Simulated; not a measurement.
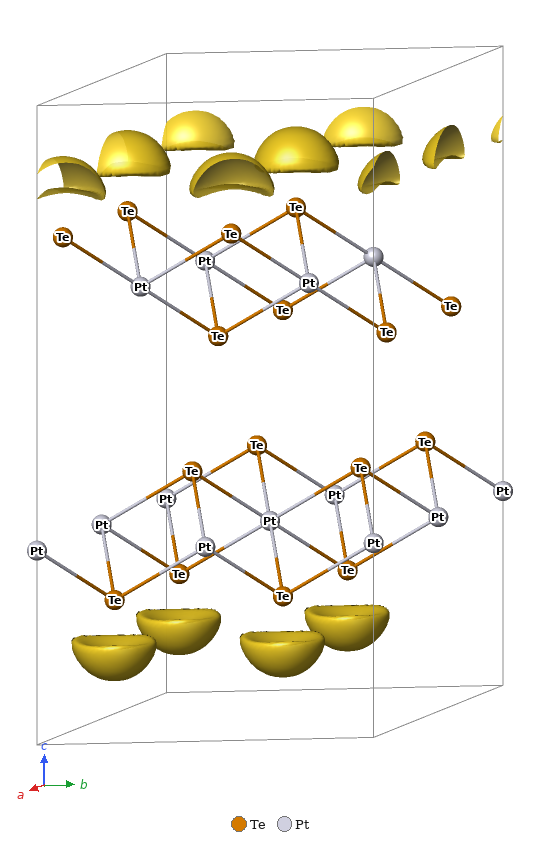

*Te2Pt (slab). Isosurface of the electron localisation function at 0.75 (yellow), seen slightly off an axis. Core shells and regions of very low density are left out. Sticks mark near contacts.*

A point of a scan over the structure, not its minimum; PAW files of the earlier set (soft_1).

These are results of DFT PBE+D3(BJ), scalar-relativistic, plane waves, PAW, not measurements.

### Identify the bonds, lone pairs and shells in this picture.

The ELF exceeds this value in two lobes on Te, pointing away from the bonds (lone pairs), counted in one cell of 6 atoms. Counts are for one cell; the picture repeats the cell along the surface.

Values along the shortest contacts:
Te–Pt (2.69 Å): the ELF is about 0.50 at the midpoint.

### Does the calculation give a band gap?

It is metallic or semimetallic at this level of theory: no gap opens.

The PBE+D3(BJ) single point behind this (6 atoms in its input) took 25 s of wall time on 2 threads of Arm Neoverse V2, with a peak memory of 0.72 GiB. The host was shared, and the program was a development build.
